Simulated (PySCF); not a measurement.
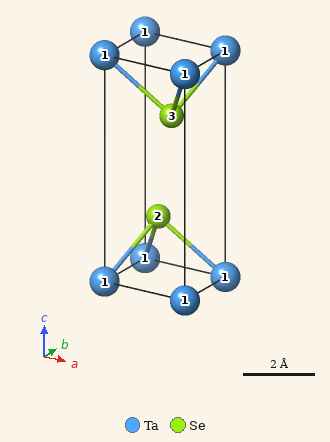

Figure 1. The input geometry (ball-and-stick view of the cell of the calculation, seen slightly off an axis; atoms are numbered from 1 in the order of the input). An atom can appear more than once, as a periodic image.

Run report: TaSe2, charges calculation

System: TaSe2 (P-3m1, 3 atoms in the cell).
Method: Kohn-Sham DFT of a periodic cell in Gaussian orbitals, PBE0(a), DZVP-MOLOPT-HYB/GTH-HYB (UZH), no spin polarisation (PySCF 2.14.0).

The structure derives from a Materials Project entry. It belongs to a series of runs on one base structure; here: exact exchange share = 0.15.

**What the program printed**
```
UserWarning: Electron number 25 and spin 0 are not consistent in cell

  warnings.warn('Electron number %d and spin %d are not consistent '
Discarded 0 diffused primitive functions, 0 contracted functions

PySCF version 2.14.0

[INPUT] verbose = 4
[INPUT] num. atoms = 3
[INPUT] num. electrons = 25
[INPUT] charge = 0
[INPUT] spin (= nelec alpha-beta = 2S) = 0
[INPUT] symmetry False subgroup None
[INPUT] Mole.unit = angstrom
[INPUT] Symbol           X                Y                Z      unit          X                Y                Z       unit  Magmom
[INPUT]  1 Ta     0.000000000000   0.000000000000   0.000000000000 AA    0.000000000000   0.000000000000   0.000000000000 Bohr   0.0
[INPUT]  2 Se     0.000000000000   2.026411502863   1.627509055494 AA    0.000000000000   3.829362756079   3.075546380133 Bohr   0.0
[INPUT]  3 Se     1.754923840000   1.013205751431   4.972089794506 AA    3.316325427070   1.914681378039   9.395887978362 Bohr   0.0

nuclear repulsion = -49.8299288152814
number of shells = 10
number of NR pGTOs = 168
number of NR cGTOs = 52
basis = {'Se': 'DZVP-MOLOPT-HYB-GTH-q6', 'Ta': 'DZVP-MOLOPT-HYB-GTH-q13'}
ecp = {}
lattice vectors  a1 [6.632650854, 0.000000000, 0.000000000]
                 a2 [-3.316325427, 5.744044134, 0.000000000]
                 a3 [0.000000000, 0.000000000, 12.471434358]
dimension = 3
low_dim_ft_type = None
Cell volume = 475.14
exp_to_discard = 0.02
rcut = 32.78679830321154 (nimgs = [6 6 3])
precision = 1e-08
pseudo = {'Se': 'GTH-HYB-q6', 'Ta': 'GTH-HYB-q13'}
ke_cutoff = 98
    = [31 31 57] mesh (54777 PWs)

******** <class 'pyscf.pbc.scf.smearing.SmearingKRKS'> ********
method = SmearingKRKS
initial guess = minao
damping factor = 0
level_shift factor = 0
DIIS = <class 'pyscf.scf.diis.CDIIS'>
diis_start_cycle = 1
diis_space = 8
diis_damp = 0
SCF conv_tol = 1e-07
SCF conv_tol_grad = None
SCF max_cycles = 60
direct_scf = True
direct_scf_tol = 1e-13

******** PBC SCF flags ********
N kpts = 4
Exchange divergence treatment (exxdiv) = ewald
    madelung (= occupied orbital energy shift) = 0.23093540472639018
    Total energy shift due to Ewald probe charge = -1/2 * Nelec*madelung = -2.88669255908
Smearing method = fermi
DF object = <pyscf.pbc.df.df.GDF object>
XC functionals = 0.15*HF + 0.85*GGA_X_PBE, GGA_C_PBE
small_rho_cutoff = 0
Uniform grid, mesh = [31 31 57]
Set gradient conv threshold to 0.000316228

******** <class 'pyscf.pbc.df.rsdf_builder._RSNucBuilder'> ********
mesh = [11 11 19] (2299 PWs)
ke_cutoff = 10.27973571767416
omega = 0.3969308134293079
exclude_d_aux = False
exclude_dd_block = True
j2c_eig_always = False
has_long_range = True
nelec by numeric integration = 24.999999999998153
init E= -71.4745490944128
    sigma = 0.00183747  Optimized mu = 0.178441260145  entropy = 0.295542057743
nelec by numeric integration = 24.999999999998767
    Total E(T) = -63.5879168322145  Free energy = -63.5884598818793  E0 = -63.5881883570469
cycle= 1 E= -63.5879168322145  delta_E= 7.89  |g|= 11.6  |ddm|= 15.3
    sigma = 0.00183747  Optimized mu = 0.506430557407  entropy = 0.265077098736
nelec by numeric integration = 25.000000000000494
    Total E(T) = -8.43140265131846  Free energy = -8.43188972253508  E0 = -8.43164618692677
cycle= 2 E= -8.43140265131846  delta_E= 55.2  |g|= 21.9  |ddm|= 68.2
    sigma = 0.00183747  Optimized mu = 0.295767764027  entropy = 0.00612105106915
nelec by numeric integration = 24.999999999998053
    Total E(T) = -75.6178055078507  Free energy = -75.6178167550984  E0 = -75.6178111314745
cycle= 3 E= -75.6178055078507  delta_E= -67.2  |g|= 3.75  |ddm|= 66.3
    sigma = 0.00183747  Optimized mu = 0.305429495251  entropy = 0.955710860924
nelec by numeric integration = 24.999999999998295
    Total E(T) = -76.3214941277898  Free energy = -76.3232502178255  E0 = -76.3223721728077
cycle= 4 E= -76.3214941277898  delta_E= -0.704  |g|= 2.37  |ddm|= 8.72
    sigma = 0.00183747  Optimized mu = 0.299519513639  entropy = 0.696264431371
nelec by numeric integration = 24.999999999998185
    Total E(T) = -77.0667130778781  Free energy = -77.0679924428829  E0 = -77.0673527603805
cycle= 5 E= -77.0667130778781  delta_E= -0.745  |g|= 0.891  |ddm|= 3.87
    sigma = 0.00183747  Optimized mu = 0.336101842087  entropy = 0.823983172353
nelec by numeric integration = 24.999999999998156
    Total E(T) = -77.1388739327194  Free energy = -77.1403879770791  E0 = -77.1396309548993
cycle= 6 E= -77.1388739327194  delta_E= -0.0722  |g|= 0.0978  |ddm|= 2.09
    sigma = 0.00183747  Optimized mu = 0.324279013554  entropy = 0.693161209022
nelec by numeric integration = 24.999999999998153
    Total E(T) = -77.1404026381342  Free energy = -77.141676301061  E0 = -77.1410394695976
cycle= 7 E= -77.1404026381342  delta_E= -0.00153  |g|= 0.0623  |ddm|= 0.239
    sigma = 0.00183747  Optimized mu = 0.321713439569  entropy = 0.693156118075
nelec by numeric integration = 24.99999999999815
    Total E(T) = -77.1405781630031  Free energy = -77.1418518165754  E0 = -77.1412149897893
cycle= 8 E= -77.1405781630031  delta_E= -0.000176  |g|= 0.0395  |ddm|= 0.0407
    sigma = 0.00183747  Optimized mu = 0.321119431821  entropy = 0.693156963008
nelec by numeric integration = 24.99999999999815
    Total E(T) = -77.1406937349591  Free energy = -77.1419673900839  E0 = -77.1413305625215
cycle= 9 E= -77.1406937349591  delta_E= -0.000116  |g|= 0.00365  |ddm|= 0.0379
    sigma = 0.00183747  Optimized mu = 0.320922040416  entropy = 0.693145078732
nelec by numeric integration = 24.999999999998153
    Total E(T) = -77.1406947294004  Free energy = -77.1419683626882  E0 = -77.1413315460443
cycle= 10 E= -77.1406947294004  delta_E= -9.94e-07  |g|= 0.00102  |ddm|= 0.00781
    sigma = 0.00183747  Optimized mu = 0.320909858645  entropy = 0.693006207838
nelec by numeric integration = 24.999999999998145
    Total E(T) = -77.1406957592223  Free energy = -77.141969137339  E0 = -77.1413324482806
cycle= 11 E= -77.1406957592223  delta_E= -1.03e-06  |g|= 0.000328  |ddm|= 0.0208
    sigma = 0.00183747  Optimized mu = 0.320909849527  entropy = 0.693143623846
nelec by numeric integration = 24.99999999999815
    Total E(T) = -77.1406948224884  Free energy = -77.1419684531029  E0 = -77.1413316377956
cycle= 12 E= -77.1406948224884  delta_E= 9.37e-07  |g|= 0.0001  |ddm|= 0.0202
    sigma = 0.00183747  Optimized mu = 0.320909344729  entropy = 0.693157123987
nelec by numeric integration = 24.99999999999815
    Total E(T) = -77.1406947305002  Free energy = -77.1419683859208  E0 = -77.1413315582105
cycle= 13 E= -77.1406947305002  delta_E= 9.2e-08  |g|= 7.64e-05  |ddm|= 0.00845
    sigma = 0.00183747  Optimized mu = 0.320908940831  entropy = 0.693157049166
```

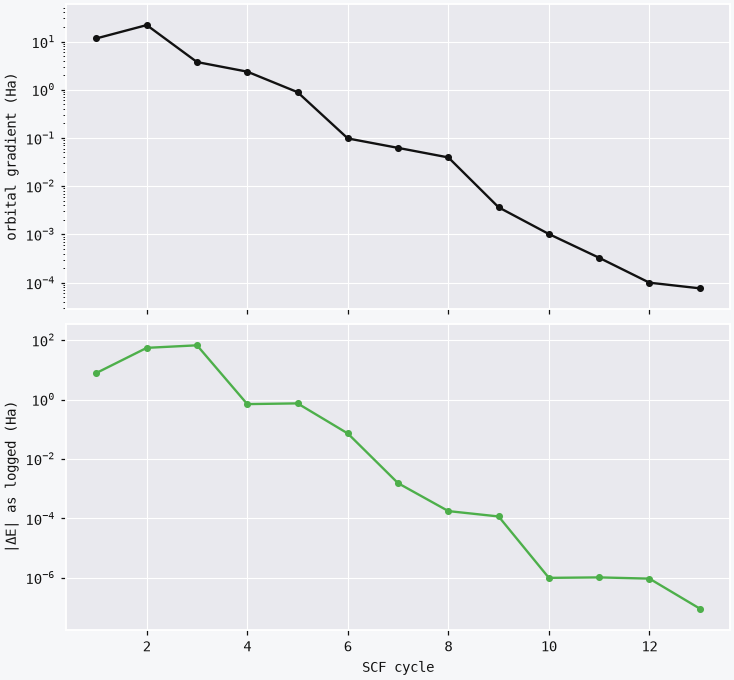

Figure 2. Convergence of the self-consistent field: orbital gradient and size of the energy change against the SCF cycle. The residual falls almost steadily, with no more than small rises.

```
nelec by numeric integration = 24.999999999998145
    Total E(T) = -77.1406947287563  Free energy = -77.1419683840394  E0 = -77.1413315563978
Extra cycle  E= -77.1406947287563  delta_E= 1.74e-09  |g|= 0.000231  |ddm|= 0.000618
converged SCF energy = -77.1406947287563
levels (eV)
k  0.0000  0.0000  0.0000   -62.358 -28.316 -28.316 -28.277 -6.870 -5.398 1.889 5.054 5.054 7.131 8.732 8.732 9.412 9.577 9.577 13.464 13.464 13.978
k  0.0000  0.5000  0.0000   -62.349 -28.533 -28.369 -28.237 -5.288 -4.867 1.834 3.802 4.361 4.995 5.354 6.731 7.657 11.648 12.183 13.480 14.137 15.870
k  0.5000 -0.0000  0.0000   -62.349 -28.533 -28.369 -28.237 -5.288 -4.867 1.834 3.802 4.361 4.995 5.354 6.731 7.657 11.648 12.183 13.480 14.137 15.870
k  0.5000  0.5000  0.0000   -62.349 -28.533 -28.369 -28.237 -5.288 -4.867 1.834 3.802 4.361 4.995 5.354 6.731 7.657 11.648 12.183 13.480 14.137 15.870
Mulliken charges [-0.04132  0.02072  0.0206 ]
 ** Mulliken pop on meta-lowdin orthogonal AOs **
 ** Mulliken pop  **
pop of  0 Ta 5s           1.79248
pop of  0 Ta 6s           1.52354
pop of  0 Ta 7s           0.10604
pop of  0 Ta 5px          1.85561
pop of  0 Ta 5py          1.85561
pop of  0 Ta 5pz          1.84857
pop of  0 Ta 6px          0.42356
pop of  0 Ta 6py          0.42356
pop of  0 Ta 6pz          0.38207
pop of  0 Ta 5dxy         0.59081
pop of  0 Ta 5dyz         0.74582
pop of  0 Ta 5dz^2        0.61038
pop of  0 Ta 5dxz         0.74582
pop of  0 Ta 5dx2-y2      0.59081
pop of  0 Ta 6dxy         0.03925
pop of  0 Ta 6dyz         0.04114
pop of  0 Ta 6dz^2        0.09993
pop of  0 Ta 6dxz         0.04114
pop of  0 Ta 6dx2-y2      0.03925
pop of  0 Ta 5f-3         0.00878
pop of  0 Ta 5f-2         0.01444
pop of  0 Ta 5f-1         0.01672
pop of  0 Ta 5f+0         0.01050
pop of  0 Ta 5f+1         0.01672
pop of  0 Ta 5f+2         0.01444
pop of  0 Ta 5f+3         0.02581
pop of  1 Se 4s           1.87509
pop of  1 Se 5s           0.03780
pop of  1 Se 4px          0.92984
pop of  1 Se 4py          0.92995
pop of  1 Se 4pz          1.03302
pop of  1 Se 5px          0.20381
pop of  1 Se 5py          0.20381
pop of  1 Se 5pz          0.25963
pop of  1 Se 4dxy         0.01660
pop of  1 Se 4dyz         0.02305
pop of  1 Se 4dz^2        0.01629
pop of  1 Se 4dxz         0.02305
pop of  1 Se 4dx2-y2      0.01660
pop of  2 Se 4s           1.87509
pop of  2 Se 5s           0.03780
pop of  2 Se 4px          0.92987
pop of  2 Se 4py          0.92998
pop of  2 Se 4pz          1.03304
pop of  2 Se 5px          0.20381
pop of  2 Se 5py          0.20381
pop of  2 Se 5pz          0.25964
pop of  2 Se 4dxy         0.01660
pop of  2 Se 4dyz         0.02305
pop of  2 Se 4dz^2        0.01629
pop of  2 Se 4dxz         0.02305
pop of  2 Se 4dx2-y2      0.01660
 ** Mulliken atomic charges  **
charge of    0Ta =     -0.86281
charge of    1Se =      0.43146
charge of    2Se =      0.43135
```

The run was set up as follows.

**Input**
```python
import json
import numpy as np
from pyscf.pbc import gto, scf, dft, df
from pyscf.pbc.tools import pyscf_ase
import spglib
from ase import Atoms
from ase.io import read

conv = read('TaSe2.cif')
a, x, z = spglib.find_primitive((conv.cell[:], conv.get_scaled_positions(), conv.numbers), symprec=1e-4)
atoms = Atoms(z, cell=a, scaled_positions=x, pbc=True)
cell = pyscf_ase.cell_from_ase(atoms)
cell.basis = {'Se': 'DZVP-MOLOPT-HYB-GTH-q6', 'Ta': 'DZVP-MOLOPT-HYB-GTH-q13'}
cell.pseudo = {'Se': 'GTH-HYB-q6', 'Ta': 'GTH-HYB-q13'}
cell.ke_cutoff = 98  # hartree
cell.exp_to_discard = 0.02
cell.precision = 1e-08
cell.max_memory = 5040  # MB
cell.verbose = 4
cell.build()

res = {}
kpts = cell.make_kpts([2, 2, 1])
mf = dft.KRKS(cell, kpts, xc='0.15*HF + 0.85*GGA_X_PBE, GGA_C_PBE', exxdiv='ewald')
mf = mf.density_fit()
mf.with_df._cderi = 'cderi.h5'  # three-centre integrals saved by an earlier run on this cell, basis and mesh
mf.grids = dft.gen_grid.UniformGrids(cell)
mf = mf.smearing(sigma=0.00183747, method='fermi')  # hartree
mf.conv_tol = 1e-07
mf.max_cycle = 60

mf.kernel()
res.update(converged=bool(mf.converged), e_tot=mf.e_tot, nelec=cell.nelectron, nao=cell.nao, mesh=list(map(int, cell.mesh)), a=cell.lattice_vectors().tolist(), coords=cell.atom_coords().tolist(),
           mo_energy=[np.real(x).tolist() for x in mf.mo_energy], mo_occ=[np.real(x).tolist() for x in mf.mo_occ])
res.update(e_free=mf.e_free, e_zero=mf.e_zero)
res.update(kpts=cell.get_scaled_kpts(kpts).tolist())
res['parts'] = {k: float(np.real(v)) for k, v in mf.scf_summary.items() if np.isscalar(v)}
json.dump(res, open('results.json', 'w'))
if not mf.converged:
    raise SystemExit('SCF not converged')

print('levels (eV)')
for i, kp in enumerate(res['kpts'][:40]):
    print('k %7.4f %7.4f %7.4f  ' % tuple(kp), ' '.join('%.3f' % (x * 27.211386) for x in res['mo_energy'][i][:18]))

# Mulliken populations
dm, s = np.asarray(mf.make_rdm1()), np.asarray(mf.get_ovlp())
sites = cell.aoslice_by_atom()[:, 2:]
tot = np.einsum('kij,kji->i', dm, s).real / len(kpts)
res['mulliken'] = [cell.atom_charge(i) - tot[a0:a1].sum() for i, (a0, a1) in enumerate(sites)]
print('Mulliken charges', np.round(res['mulliken'], 5))
res['meta_lowdin'] = mf.mulliken_meta()[1].tolist()
res['done'] = True
json.dump(res, open('results.json', 'w'))
```

**File TaSe2.cif**
```
data_TaSe2
_cell_length_a 3.50984768
_cell_length_b 3.50984768
_cell_length_c 6.59959885
_cell_angle_alpha 90.00000000
_cell_angle_beta 90.00000000
_cell_angle_gamma 120.00000000
_space_group_name_H-M_alt 'P-3m1'
_space_group_name_Hall '-P 3 2"'
_space_group_IT_number 164
loop_
_space_group_symop_operation_xyz
'x,y,z'
'-x,-y,-z'
'-y,x-y,z'
'y,-x+y,-z'
'-x+y,-x,z'
'x-y,x,-z'
'y,x,-z'
'-y,-x,z'
'x-y,-y,-z'
'-x+y,y,z'
'-x,-x+y,-z'
'x,x-y,z'
loop_
_atom_site_label
_atom_site_type_symbol
_atom_site_symmetry_multiplicity
_atom_site_Wyckoff_symbol
_atom_site_fract_x
_atom_site_fract_y
_atom_site_fract_z
_atom_site_occupancy
Ta1 Ta 1 a 0.0000000000 0.0000000000 0.0000000000 1
Se1 Se 2 d 0.3333333333 0.6666666667 0.2466072700 1
```

Launched with:
```bash
OMP_NUM_THREADS=4 python -u run.py > log
```

**Summary**

| quantity | value |
| --- | --- |
| outcome | converged |
| space group (tolerance 0.01 Å) | P-3m1 (164) |
| electrons treated | 25 |
| free energy | −2099.1399 eV |
| total energy | −2099.1052 eV |
| Fermi energy | 8.732 eV |
| gap on the k-point mesh | none (metallic) |
| hardware | 4 threads of Arm Neoverse V1, 24 GiB of memory available, shared host |
| wall time | 54 s (CPU time 3 min) |
| peak memory | 1 GiB |

Points of doubt noted for this run: coarse mesh; mesh coarse for exact exchange. Spin–orbit coupling is left out, which matters for Ta. The k-point mesh may be coarse for a cell of this size, so the results may not be converged.
